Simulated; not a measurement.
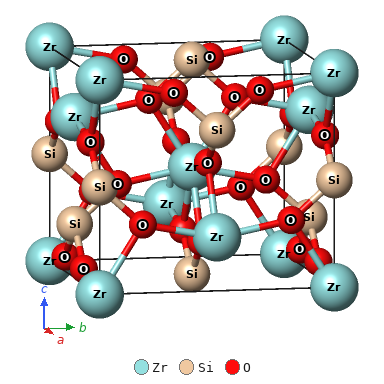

System: ZrSiO₄, space group I4_1/amd (No. 141). The picture shows the conventional cell.

Starting cell:
```cif
data_structure
_symmetry_space_group_name_H-M 'P 1'
_symmetry_Int_Tables_number 1
_cell_length_a 5.6006
_cell_length_b 5.6006
_cell_length_c 5.6006
_cell_angle_alpha 106.811
_cell_angle_beta 106.811
_cell_angle_gamma 114.934
_cell_volume 134.30
loop_
_atom_site_label
_atom_site_type_symbol
_atom_site_fract_x
_atom_site_fract_y
_atom_site_fract_z
_atom_site_occupancy
Zr1 Zr 0.75000 0.25000 0.50000 1
Zr2 Zr 0.00000 0.00000 0.00000 1
Si1 Si 0.25000 0.75000 0.50000 1
Si2 Si 0.50000 0.50000 0.00000 1
O1 O 0.13591 0.31967 0.81624 1
O2 O 0.06967 0.75344 0.68376 1
O3 O 0.50344 0.31967 0.18376 1
O4 O 0.06967 0.38591 0.31624 1
O5 O 0.61409 0.93033 0.68376 1
O6 O 0.68033 0.86409 0.18376 1
O7 O 0.24656 0.93033 0.31624 1
O8 O 0.68033 0.49656 0.81624 1
```

How it was computed, with an electronic-structure code: third-order Birch-Murnaghan fit to density functional energies at scaled volumes of the given relaxed cell, shape and atoms relaxed at each volume (as far as symmetry leaves them free); energies count from the fitted minimum; plane waves with PAW datasets, Γ-centred k mesh. Level: PBE, no spin polarisation.

- wave cutoff: 420 eV
- k mesh: 6×6×6
- occupations: Gaussian
- smearing width: 0.02 eV

Describe the result: the energy above the minimum against volume. The volume takes the values 9.849, 10.184, 10.520, 10.856, 11.192, 11.527, 11.863, 12.311 Å³/atom.

A third-order Birch–Murnaghan fit gives V0 = 11.19 Å³/atom, B0 = 197 GPa and B′ = 5.3. The energy above the minimum is 129.9 meV/atom at volume 9.849 Å³/atom and 55.9 meV/atom at 12.311 Å³/atom; the lowest computed point is at volume 11.192 Å³/atom (−0.1 meV/atom), and no other minimum shows.

```json
{"volume (Å³/atom)": "9.849", "energy above the minimum (meV/atom)": "129.9"}
{"volume (Å³/atom)": "10.184", "energy above the minimum (meV/atom)": "68.4"}
{"volume (Å³/atom)": "10.520", "energy above the minimum (meV/atom)": "28.4"}
{"volume (Å³/atom)": "10.856", "energy above the minimum (meV/atom)": "6.5"}
{"volume (Å³/atom)": "11.192", "energy above the minimum (meV/atom)": "-0.1"}
{"volume (Å³/atom)": "11.527", "energy above the minimum (meV/atom)": "5.8"}
{"volume (Å³/atom)": "11.863", "energy above the minimum (meV/atom)": "22.0"}
{"volume (Å³/atom)": "12.311", "energy above the minimum (meV/atom)": "55.9"}
```

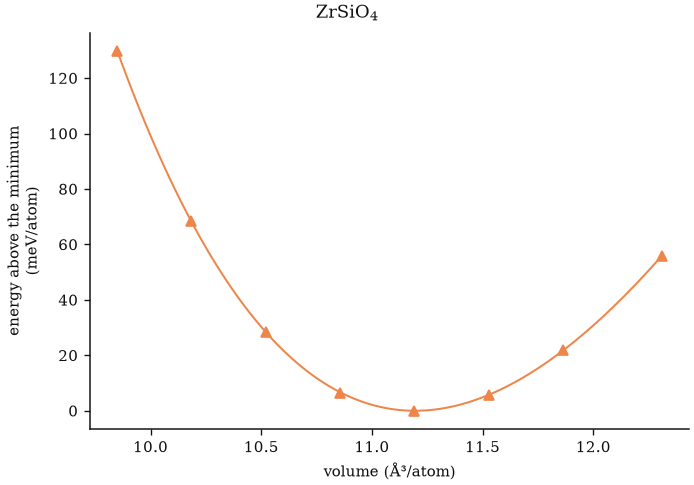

Wall time of the runs with 12 atoms in the input, where recorded: PBE fixed-volume relaxation (7 runs), 8.1 to 13 s each; PBE cell relaxation, 19 s. They ran on 2 threads of AMD EPYC 9B45 (Zen 5). Launch command: `dft run input.yaml --threads 2 --pin off --max-ram 5120MiB --backend cpu --events-out ev --progress --plain --runs-dir out`. The times give a sense of scale, and aren't a controlled comparison. The hosts were shared, and the program was a development build.
